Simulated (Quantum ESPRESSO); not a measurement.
**Al2O3: 7 runs along one coordinate**

System: Al2O3 (R-3c, 10 atoms in the cell).
Method: Kohn-Sham DFT of a periodic cell, LDA, GBRV 1.5 LDA, no spin polarisation (Quantum ESPRESSO 7.5).

The 7 runs differ only in the geometry, by an even scaling of the cell at fixed fractional positions. The structure derives from an entry of the Crystallography Open Database.

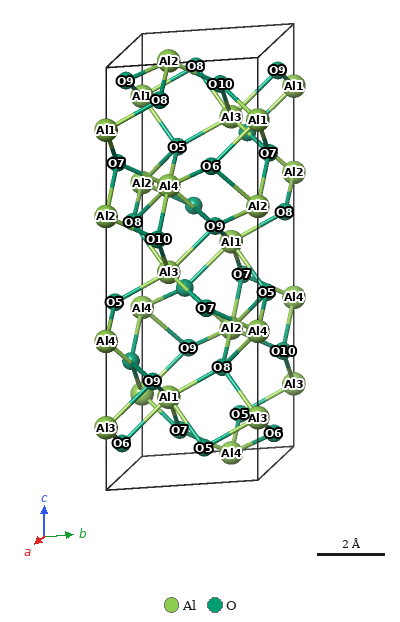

Figure 1. The structure of run 4 (ball-and-stick view of the cell 3 times as large as that of the calculation, set on its symmetry axes, seen slightly off an axis; atoms are numbered from 1 in the order of the input). An atom can appear more than once, as a periodic image.

## Input of run 4
```
&CONTROL
  calculation = 'scf'
  prefix = 'pwscf'
  outdir = './tmp'
  pseudo_dir = './pseudo'
  tstress = .true.
  disk_io = 'nowf'
/
&SYSTEM
  ibrav = 0
  nat = 10
  ntyp = 2
  ecutwfc = 45
  ecutrho = 360
  nbnd = 33
  occupations = 'smearing'
  smearing = 'fd'
  degauss = 0.00367493
/
&ELECTRONS
  conv_thr = 2d-09
  electron_maxstep = 120
  mixing_beta = 0.5
/
ATOMIC_SPECIES
Al    26.9815 al_lda_v1.uspp.F.UPF
O     15.9990 o_lda_v1.2.uspp.F.UPF
CELL_PARAMETERS angstrom
   2.3802500000    1.3742379782    4.3318666667
  -2.3802500000    1.3742379782    4.3318666667
   0.0000000000   -2.7484759565    4.3318666667
ATOMIC_POSITIONS crystal
Al     0.8521600000    0.8521600000    0.8521600000
Al     0.6478400000    0.6478400000    0.6478400000
Al     0.1478400000    0.1478400000    0.1478400000
Al     0.3521600000    0.3521600000    0.3521600000
O      0.0566800000    0.7500000000    0.4433200000
O      0.7500000000    0.4433200000    0.0566800000
O      0.4433200000    0.0566800000    0.7500000000
O      0.9433200000    0.2500000000    0.5566800000
O      0.2500000000    0.5566800000    0.9433200000
O      0.5566800000    0.9433200000    0.2500000000
K_POINTS automatic
7 7 7 0 0 0
```

Command:
```bash
OMP_NUM_THREADS=1 mpirun -n 2 pw.x -nk 2 -in pw.in > pw.out
```

Lattice vectors (Å) and fractional positions of run 4:
```
   2.380250    1.374238    4.331867
  -2.380250    1.374238    4.331867
   0.000000   -2.748476    4.331867
Al  0.852160  0.852160  0.852160
Al  0.647840  0.647840  0.647840
Al  0.147840  0.147840  0.147840
Al  0.352160  0.352160  0.352160
O   0.056680  0.750000  0.443320
O   0.750000  0.443320  0.056680
O   0.443320  0.056680  0.750000
O   0.943320  0.250000  0.556680
O   0.250000  0.556680  0.943320
O   0.556680  0.943320  0.250000
```

Run 6 differs from it as follows:
```diff
-   2.3802500000    1.3742379782    4.3318666667
-  -2.3802500000    1.3742379782    4.3318666667
-   0.0000000000   -2.7484759565    4.3318666667
+   2.4115726709    1.3923221307    4.3888714495
+  -2.4115726709    1.3923221307    4.3888714495
+   0.0000000000   -2.7846442615    4.3888714495
```

## Results, with one run withheld

```tsv
run	volume per atom (Å³)	free energy per atom, from the lowest run given (meV)	pressure (GPa)	gap on the mesh (eV)
1	7.992	15.52	13.33	6.94
2	8.162	4.56	7.01	6.67
3	8.332	0.00	1.31	6.41
4	8.502	1.17	−3.84	6.15
5	8.672	7.56	−8.48	5.91
6	8.842	?	?	?
7	9.012	33.91	−16.43	5.44
```

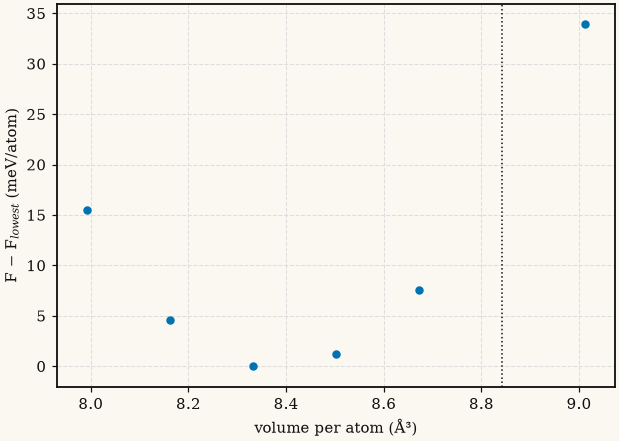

Figure 2. Free energy per atom of the runs given; the dotted line marks run 6.

Estimate the energy of run 6 from the others.

A cubic polynomial in V^(−2/3) (the Birch–Murnaghan form), fitted to the 6 runs given, misses them by at most 0.01 meV per atom. With x = V^(−2/3) − 0.24134 Å⁻², it reads F = 0.055105 − 544.74 x + 2.5977e+05 x² + 48268 x³ (meV per atom). At run 6 it gives 18.62 meV per atom, and the run itself gives 18.62. The slope of the fit gives a pressure −dF/dV of −12.49 GPa there, and the run prints −12.65 GPa. The two needn't agree exactly: the fit is approximate, and the printed stress carries an error of its own. The fit has its minimum at 8.380 Å³ per atom, where V d²F/dV² gives 260 GPa. Cell shape and fractional positions are held, so this is the stiffness under even scaling; the relaxed bulk modulus wasn't computed. The gap on the mesh goes, without turning, from 6.94 eV in run 1 to 5.44 eV in run 7; run 6 has 5.67 eV. These are gaps of this functional on this mesh, which can miss the band edges; they aren't the measured gap.

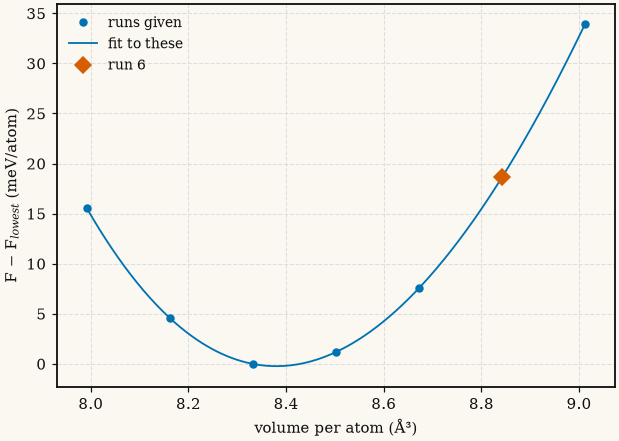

Figure 3. The fit and the withheld run.

## Some lines of the output (run 6)
```
[...]
     number of k points=    44  Fermi-Dirac smearing, width (Ry)=  0.0037
     total energy              =    -221.13953088 Ry
     total energy              =    -221.71066751 Ry
     total energy              =    -221.73638407 Ry
     total energy              =    -221.73811584 Ry
     total energy              =    -221.73868073 Ry
     total energy              =    -221.73873403 Ry
     total energy              =    -221.73873394 Ry
     total energy              =    -221.73873448 Ry
     the Fermi energy is     9.9248 ev
!    total energy              =    -221.73873448 Ry
     The total energy is F=E-TS. E is the sum of the following terms:
     Computing stress (Cartesian axis) and pressure
          total   stress  (Ry/bohr**3)                   (kbar)     P=     -126.53
```

Timing: 7 timed runs behind this (LDA single point; inputs of 10 atoms) took 30 to 36 s of wall time each (median 34 s), on 2 MPI ranks of Intel Xeon 6975P-C (Granite Rapids). The hosts were shared, so the times are rough.
